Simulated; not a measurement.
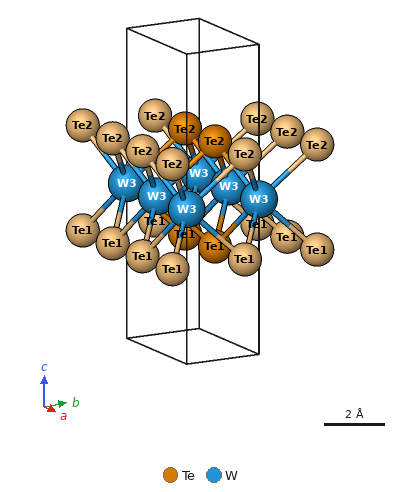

Figure 1. The structure as given in the input (ball-and-stick view of the 2 × 1 repeat of the cell, with the vacuum cut short, seen slightly off an axis; neighbours outside the cell are drawn fainter; atoms are numbered from 1 in the order of the input). Near neighbours in the crystal (not all of them lie inside the picture): Te has 3 W at 2.73 Å; W has 6 Te at 2.73 Å.

**Run report: WTe$_{2}$, geometry relaxation (part 1 of 2)**

WTe$_{2}$ (P-6m2, 3 atoms in the cell), computed with DFT PBE+D3(BJ), scalar-relativistic, plane waves, PAW, PAW set soft_1, no spin polarisation.

The structure derives from a Materials Project entry. Figures and captions count atoms from 1; the log counts them from 0 in places.

The program's output:
```
Engine: dft, aarch64-unknown-linux-gnu
Pseudopotentials: kind: paw
Pseudopotential: Te, paw, valence charge 16, recommended cutoff 420 eV (normal), [file]
Pseudopotential: W, paw, valence charge 14, recommended cutoff 420 eV (normal), [file]
Functional definition: PBE
  parameter kappa = 0.804
  parameter beta = 0.06672455060314922
  exchange = pbe_x(kappa = kappa, mu = beta*pi^2/3)
  correlation = pbe_c(beta = beta)
Crystal: 3 atoms, lattice volume = 190.847 Å³
Basis set: ecut = 420 eV, 3677 PW (Γ), exchange–correlation on 48×48×240 points (8 copies of the dense FFT grid, shifted against one another)
Bands: 28, of which v1, the nominal top of the filled ones, is band 23 counted from 1 (22 counted from 0)
Symmetry: 12 space group operations
Space group: P-6m2 (ITA 187), of the structure as read, at distance tolerance 5.8e-5 Å
k-points: 24 of 162 (time reversal used)
Non-local potential: Te, projectors of the file, l = 0: 2, l = 1: 2, l = 2: 2, l = 3: 1
Non-local potential: W, projectors of the file, l = 0: 3, l = 1: 2, l = 2: 2, l = 3: 1
PAW form: soft (Blöchl's): semilocal exchange-correlation on the pseudo side does not see the compensation charge
PAW one-centre angular grid: Te, 590 points (default); XC on 64 Gauss nodes
PAW one-centre angular grid: W, 590 points (default); XC on 64 Gauss nodes
Initial density: superposition of atomic densities (neutral atoms: chi_scale 0, normalization atom)
Initial wavefunctions: pseudopotential atomic-orbital guess
Functional: x = pbe(κ = 0.804, μ = 0.2195149727645171), c = pbe(β = 0.06672455060314922)
SCF iter   1: F=—  HF=-24347.728746 eV  |F-HF|=—  |Δ(HF+E_count)|=         —  Δρ=1.84e-2  dr2=2.09e0  ethr=3.10e-3  ⟨swp⟩=10.8  Hψ=3741  notcnv=0
preconditioner: auto → Resta (q_TF=auto, 2.152 Å⁻¹)  ε∞=3.2  [insulator: Δε(μ)=0.803 eV  Ē_g=7.624 eV  σ=0.020 eV  W_gap=1.00  n_scr=28 (ndim 8)  ℏωp=11.4 eV  f_vac=0.571  D(μ)=0.00/eV (n_scr^D=0)  ε∞_Penn≈3.2  vacuum switching on, ρ_ref=4.2e-3 e/Å³]
SCF iter   2: F=—  HF=-24347.456323 eV  |F-HF|=—  |Δ(HF+E_count)|=   2.72e-1  Δρ=1.38e-2  dr2=5.59e-1  ethr=3.10e-3  ⟨swp⟩=3.0  Hψ=1094  notcnv=0  defer=24
SCF iter   3: F=—  HF=-24347.386482 eV  |F-HF|=—  |Δ(HF+E_count)|=   6.98e-2  Δρ=6.13e-3  dr2=1.85e-1  ethr=1.21e-3  ⟨swp⟩=2.9  Hψ=954  notcnv=0  defer=24
SCF iter   4: F=—  HF=-24347.360969 eV  |F-HF|=—  |Δ(HF+E_count)|=   2.55e-2  Δρ=1.82e-3  dr2=7.28e-3  ethr=4.03e-4  ⟨swp⟩=2.2  Hψ=977  notcnv=0  defer=24
SCF iter   5: F=—  HF=-24347.360471 eV  |F-HF|=—  |Δ(HF+E_count)|=   4.98e-4  Δρ=4.02e-4  dr2=5.03e-4  ethr=1.58e-5  ⟨swp⟩=2.1  Hψ=962  notcnv=0  defer=24
SCF iter   6: F=—  HF=-24347.360606 eV  |F-HF|=—  |Δ(HF+E_count)|=   1.35e-4  Δρ=5.72e-5  dr2=1.56e-5  ethr=1.09e-6  ⟨swp⟩=2.0  Hψ=835  notcnv=0  defer=24
SCF iter   7: F=—  HF=-24347.360642 eV  |F-HF|=—  |Δ(HF+E_count)|=   3.62e-5  Δρ=2.26e-5  dr2=1.87e-6  ethr=3.40e-8  ⟨swp⟩=3.3  Hψ=1313  notcnv=0  defer=24
SCF iter   8: F=-24347.360642 eV  HF=-24347.360642 eV  |F-HF|=4.44e-10  |Δ(HF+E_count)|=   1.78e-7  Δρ=3.66e-6  dr2=3.32e-8  ethr=2.17e-10  ⟨swp⟩=18.0  Hψ=6208  notcnv=0
SCF 1 converged in 8 iterations: F = -24347.360642 eV  dr2 = 3.32e-8
  greatest PAW one-centre occupation: 0.999 electrons in one spin orbital (limit 2), on the W atom at site 2 (counted from 0), in its partial waves of l = 0
relax step   1: F+E_penalty+E_count = -24347.36064209 eV  Δ(F+E_penalty+E_count) = +0.000e0 eV  max|allowed force component| = 1.569e-1 eV/Å  Δτ_max = 0.0000 Å  P = -0.302 GPa  Ω = 190.847 Å³  (8 SCF iters, dr2 threshold 1.00e-7 eV, accepted)
Crystal: 3 atoms, lattice volume = 180.489 Å³
Basis set: ecut = 420 eV, 3509 PW (Γ), exchange–correlation on 48×48×240 points (8 copies of the dense FFT grid, shifted against one another)
Initial density: handed on by an earlier stage of this run
Initial wavefunctions: those handed on with the density
iter 1 solved again at ethr=5.70e-5 eV; its pass at ethr=3.10e-3 eV (dr2=2.62e-2 eV) is discarded
SCF iter   1: F=—  HF=-24347.343878 eV  |F-HF|=—  |Δ(HF+E_count)|=         —  Δρ=3.47e-3  dr2=2.97e-2  ethr=5.70e-5  ⟨swp⟩=2.3  Hψ=4372  notcnv=0
preconditioner: auto → Resta (q_TF=auto, 2.172 Å⁻¹)  ε∞=3.4  [insulator: Δε(μ)=1.252 eV  Ē_g=7.553 eV  σ=0.020 eV  W_gap=1.00  n_scr=30 (ndim 8)  ℏωp=11.7 eV  f_vac=0.567  D(μ)=0.00/eV (n_scr^D=0)  ε∞_Penn≈3.4  vacuum switching on, ρ_ref=4.1e-3 e/Å³]
SCF iter   2: F=—  HF=-24347.338534 eV  |F-HF|=—  |Δ(HF+E_count)|=   5.34e-3  Δρ=1.98e-3  dr2=5.80e-3  ethr=5.70e-5  ⟨swp⟩=2.5  Hψ=970  notcnv=0
SCF iter   3: F=—  HF=-24347.338633 eV  |F-HF|=—  |Δ(HF+E_count)|=   9.94e-5  Δρ=1.04e-3  dr2=8.37e-3  ethr=1.26e-5  ⟨swp⟩=2.0  Hψ=980  notcnv=0
SCF iter   4: F=—  HF=-24347.337707 eV  |F-HF|=—  |Δ(HF+E_count)|=   9.27e-4  Δρ=3.28e-4  dr2=2.77e-4  ethr=1.26e-5  ⟨swp⟩=2.1  Hψ=901  notcnv=0
SCF iter   5: F=—  HF=-24347.337696 eV  |F-HF|=—  |Δ(HF+E_count)|=   1.02e-5  Δρ=6.16e-5  dr2=1.47e-5  ethr=6.03e-7  ⟨swp⟩=2.0  Hψ=877  notcnv=0
SCF iter   6: F=—  HF=-24347.337697 eV  |F-HF|=—  |Δ(HF+E_count)|=   7.10e-7  Δρ=1.41e-5  dr2=9.69e-7  ethr=3.19e-8  ⟨swp⟩=2.0  Hψ=859  notcnv=0
SCF iter   7: F=-24347.337697 eV  HF=-24347.337697 eV  |F-HF|=4.53e-8  |Δ(HF+E_count)|=   1.82e-8  Δρ=3.92e-6  dr2=7.74e-8  ethr=6.52e-10  ⟨swp⟩=14.0  Hψ=5517  notcnv=0
SCF 2 converged in 7 iterations: F = -24347.337697 eV  dr2 = 7.74e-8
relax step   2: F+E_penalty+E_count = -24347.33769704 eV  Δ(F+E_penalty+E_count) = +2.295e-2 eV  max|allowed force component| = 6.020e-1 eV/Å  Δτ_max = 0.0931 Å  P = -0.581 GPa  Ω = 180.489 Å³  energy of the carried Pulay correction = +1.103e-3 eV  (7 SCF iters, dr2 threshold 3.00e-7 eV, rejected (line search))
Crystal: 3 atoms, lattice volume = 185.631 Å³
Basis set: ecut = 420 eV, 3593 PW (Γ), exchange–correlation on 48×48×240 points (8 copies of the dense FFT grid, shifted against one another)
iter 1 solved again at ethr=2.12e-5 eV; its pass at ethr=3.10e-3 eV (dr2=9.73e-3 eV) is discarded
SCF iter   1: F=—  HF=-24347.380060 eV  |F-HF|=—  |Δ(HF+E_count)|=         —  Δρ=2.36e-3  dr2=1.03e-2  ethr=2.12e-5  ⟨swp⟩=2.7  Hψ=4245  notcnv=0
preconditioner: auto → Resta (q_TF=auto, 2.162 Å⁻¹)  ε∞=3.3  [insulator: Δε(μ)=1.170 eV  Ē_g=7.545 eV  σ=0.020 eV  W_gap=1.00  n_scr=28 (ndim 8)  ℏωp=11.6 eV  f_vac=0.577  D(μ)=0.00/eV (n_scr^D=0)  ε∞_Penn≈3.3  vacuum switching on, ρ_ref=4.1e-3 e/Å³]
SCF iter   2: F=—  HF=-24347.377965 eV  |F-HF|=—  |Δ(HF+E_count)|=   2.09e-3  Δρ=1.15e-3  dr2=2.73e-3  ethr=2.12e-5  ⟨swp⟩=2.0  Hψ=940  notcnv=0
SCF iter   3: F=—  HF=-24347.377937 eV  |F-HF|=—  |Δ(HF+E_count)|=   2.76e-5  Δρ=7.61e-4  dr2=3.24e-3  ethr=5.94e-6  ⟨swp⟩=2.2  Hψ=952  notcnv=0
SCF iter   4: F=—  HF=-24347.377546 eV  |F-HF|=—  |Δ(HF+E_count)|=   3.91e-4  Δρ=1.81e-4  dr2=6.14e-5  ethr=5.94e-6  ⟨swp⟩=2.0  Hψ=816  notcnv=0
SCF iter   5: F=—  HF=-24347.377548 eV  |F-HF|=—  |Δ(HF+E_count)|=   2.03e-6  Δρ=3.68e-5  dr2=4.85e-6  ethr=1.34e-7  ⟨swp⟩=2.2  Hψ=995  notcnv=0
SCF iter   6: F=—  HF=-24347.377552 eV  |F-HF|=—  |Δ(HF+E_count)|=   4.06e-6  Δρ=8.69e-6  dr2=2.20e-7  ethr=1.05e-8  ⟨swp⟩=2.0  Hψ=849  notcnv=0
SCF iter   7: F=—  HF=-24347.377577 eV  |F-HF|=—  |Δ(HF+E_count)|=   2.49e-5  Δρ=2.70e-6  dr2=2.34e-8  ethr=4.79e-10  ⟨swp⟩=2.1  Hψ=1125  notcnv=0
SCF iter   8: F=—  HF=-24347.377577 eV  |F-HF|=—  |Δ(HF+E_count)|=   1.20e-9  Δρ=5.43e-7  dr2=8.07e-10  ethr=5.08e-11  ⟨swp⟩=3.0  Hψ=1248  notcnv=0
SCF iter   9: F=—  HF=-24347.377577 eV  |F-HF|=—  |Δ(HF+E_count)|=  1.60e-10  Δρ=1.43e-7  dr2=8.71e-11  ethr=1.75e-12  ⟨swp⟩=2.1  Hψ=1140  notcnv=0
SCF iter  10: F=-24347.377577 eV  HF=-24347.377577 eV  |F-HF|=3.64e-11  |Δ(HF+E_count)|=  8.37e-11  Δρ=2.17e-8  dr2=1.57e-12  ethr=1.00e-12  ⟨swp⟩=8.5  Hψ=3837  notcnv=0
SCF 3 converged in 10 iterations: F = -24347.377577 eV  dr2 = 1.57e-12
relax step   3: F+E_penalty+E_count = -24347.37757651 eV  Δ(F+E_penalty+E_count) = -1.693e-2 eV  max|allowed force component| = 4.267e-2 eV/Å  Δτ_max = 0.0344 Å  P = -0.135 GPa  Ω = 185.631 Å³  energy of the carried Pulay correction = +5.449e-4 eV  (10 SCF iters, accepted)
Crystal: 3 atoms, lattice volume = 185.081 Å³
Basis set: ecut = 420 eV, 3591 PW (Γ), exchange–correlation on 48×48×240 points (8 copies of the dense FFT grid, shifted against one another)
iter 1 solved again at ethr=4.47e-7 eV; its pass at ethr=3.10e-3 eV (dr2=2.05e-4 eV) is discarded
SCF iter   1: F=—  HF=-24347.377866 eV  |F-HF|=—  |Δ(HF+E_count)|=         —  Δρ=1.54e-4  dr2=2.31e-4  ethr=4.47e-7  ⟨swp⟩=2.8  Hψ=3723  notcnv=0
preconditioner: auto → Resta (q_TF=auto, 2.163 Å⁻¹)  ε∞=3.3  [insulator: Δε(μ)=1.197 eV  Ē_g=7.578 eV  σ=0.020 eV  W_gap=1.00  n_scr=28 (ndim 8)  ℏωp=11.6 eV  f_vac=0.575  D(μ)=0.00/eV (n_scr^D=0)  ε∞_Penn≈3.3  vacuum switching on, ρ_ref=4.2e-3 e/Å³]
SCF iter   2: F=—  HF=-24347.377855 eV  |F-HF|=—  |Δ(HF+E_count)|=   1.06e-5  Δρ=1.38e-4  dr2=1.21e-4  ethr=4.47e-7  ⟨swp⟩=2.0  Hψ=836  notcnv=0
SCF iter   3: F=—  HF=-24347.377837 eV  |F-HF|=—  |Δ(HF+E_count)|=   1.84e-5  Δρ=2.63e-5  dr2=2.25e-6  ethr=2.64e-7  ⟨swp⟩=2.0  Hψ=759  notcnv=0
SCF iter   4: F=—  HF=-24347.377873 eV  |F-HF|=—  |Δ(HF+E_count)|=   3.59e-5  Δρ=8.32e-6  dr2=2.75e-7  ethr=4.88e-9  ⟨swp⟩=3.0  Hψ=979  notcnv=0
SCF iter   5: F=-24347.377873 eV  HF=-24347.377873 eV  |F-HF|=2.22e-10  |Δ(HF+E_count)|=  2.95e-10  Δρ=1.74e-6  dr2=1.16e-8  ethr=2.47e-10  ⟨swp⟩=12.2  Hψ=5204  notcnv=0
SCF 4 converged in 5 iterations: F = -24347.377873 eV  dr2 = 1.16e-8
relax step   4: F+E_penalty+E_count = -24347.37787295 eV  Δ(F+E_penalty+E_count) = -2.964e-4 eV  max|allowed force component| = 3.668e-3 eV/Å  Δτ_max = 0.0000 Å  P = -0.012 GPa  Ω = 185.081 Å³  energy of the carried Pulay correction = +6.036e-4 eV  (5 SCF iters, dr2 threshold 1.14e-7 eV, accepted)
Initial wavefunctions: pseudopotential atomic-orbital guess (no wavefunctions were taken with the density)
iter 1 solved again at ethr=6.79e-7 eV; its pass at ethr=3.10e-3 eV (dr2=3.12e-4 eV) is discarded
SCF iter   1: F=—  HF=-24347.377271 eV  |F-HF|=—  |Δ(HF+E_count)|=         —  Δρ=2.76e-5  dr2=3.13e-7  ethr=6.79e-7  ⟨swp⟩=4.0  Hψ=5760  notcnv=0
eigensolver tolerance schedule: the retry pair's looser diagonalisation over-reported the residual by 995.46 of it (diagonalisation noise at 0.28 of the residual, at the tolerance the schedule requests for it); recorded, not acted on — ethr = c·dr2/N_el stays at c = 1.0e-1
preconditioner: auto → Resta (q_TF=auto, 2.163 Å⁻¹)  ε∞=3.3  [insulator: Δε(μ)=1.199 eV  Ē_g=7.578 eV  σ=0.020 eV  W_gap=1.00  n_scr=28 (ndim 8)  ℏωp=11.6 eV  f_vac=0.575  D(μ)=0.00/eV (n_scr^D=0)  ε∞_Penn≈3.3  vacuum switching on, ρ_ref=4.2e-3 e/Å³]
SCF iter   2: F=—  HF=-24347.377301 eV  |F-HF|=—  |Δ(HF+E_count)|=   3.02e-5  Δρ=1.33e-5  dr2=5.64e-8  ethr=6.81e-10  ⟨swp⟩=3.1  Hψ=1423  notcnv=0
SCF iter   3: F=—  HF=-24347.377301 eV  |F-HF|=—  |Δ(HF+E_count)|=   6.98e-8  Δρ=2.86e-6  dr2=3.29e-9  ethr=1.23e-10  ⟨swp⟩=3.0  Hψ=1293  notcnv=0
SCF iter   4: F=—  HF=-24347.377301 eV  |F-HF|=—  |Δ(HF+E_count)|=   4.78e-9  Δρ=4.43e-7  dr2=5.68e-10  ethr=7.15e-12  ⟨swp⟩=3.0  Hψ=1367  notcnv=0
SCF iter   5: F=—  HF=-24347.377301 eV  |F-HF|=—  |Δ(HF+E_count)|=  1.53e-10  Δρ=3.36e-7  dr2=6.41e-10  ethr=1.24e-12  ⟨swp⟩=2.0  Hψ=845  notcnv=0
SCF iter   6: F=—  HF=-24347.377301 eV  |F-HF|=—  |Δ(HF+E_count)|=  4.00e-11  Δρ=9.91e-8  dr2=3.65e-11  ethr=1.24e-12  ⟨swp⟩=2.0  Hψ=715  notcnv=0
SCF iter   7: F=-24347.377301 eV  HF=-24347.377301 eV  |F-HF|=1.82e-11  |Δ(HF+E_count)|=    0.00e0  Δρ=3.13e-8  dr2=3.85e-12  ethr=1.00e-12  ⟨swp⟩=8.2  Hψ=3486  notcnv=0
SCF 5 converged in 7 iterations: F = -24347.377301 eV  dr2 = 3.85e-12
relax step   5: F+E_penalty+E_count = -24347.37730144 eV  Δ(F+E_penalty+E_count) = +5.715e-4 eV  max|allowed force component| = 3.464e-3 eV/Å  Δτ_max = 0.0000 Å  P = -0.013 GPa  Ω = 185.081 Å³  stress off target by 2.95e-2 GPa  SCF on the basis re-selected at this cell (its energy is not comparable with the rows above)  (7 SCF iters)
```

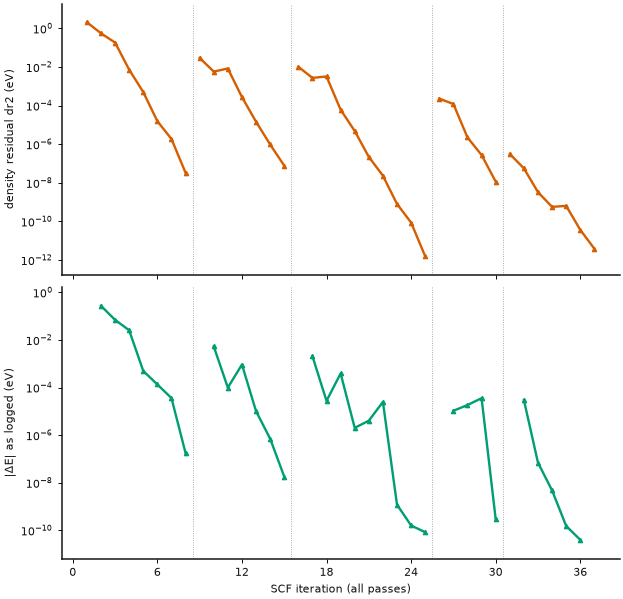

Figure 2. Convergence of the self-consistent field: density residual dr2 and size of the energy change against the SCF iteration. The dotted lines part the SCF passes of the relaxation: geometry steps, rejected trials and re-solves on a re-selected basis. The 5 passes take 5 to 10 iterations each, 37 in all.

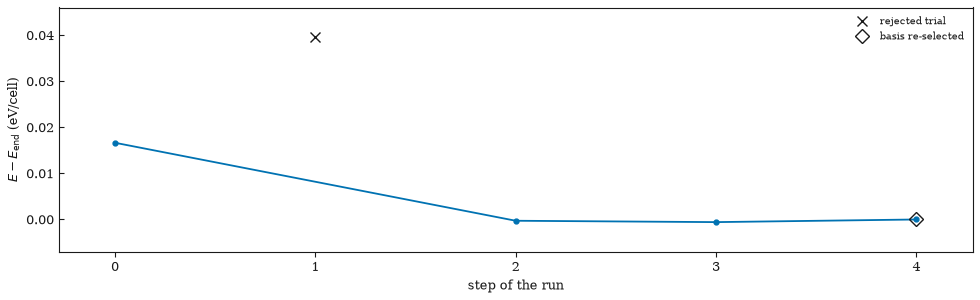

Figure 3. Progress of the relaxation, step by step (the first geometry is step 0 here and step 1 in the log).

The PBE+D3(BJ) cell relaxation behind this (3 atoms in its input) took 57 s on 2 threads of Arm Neoverse N1, with a peak memory of 0.46 GiB. Command: `dft run input.yaml --threads 2 --pin off --max-ram 4096MiB --backend cpu --events-out ev --progress --plain --runs-dir out`. The host was shared with other jobs. The program was a development build.
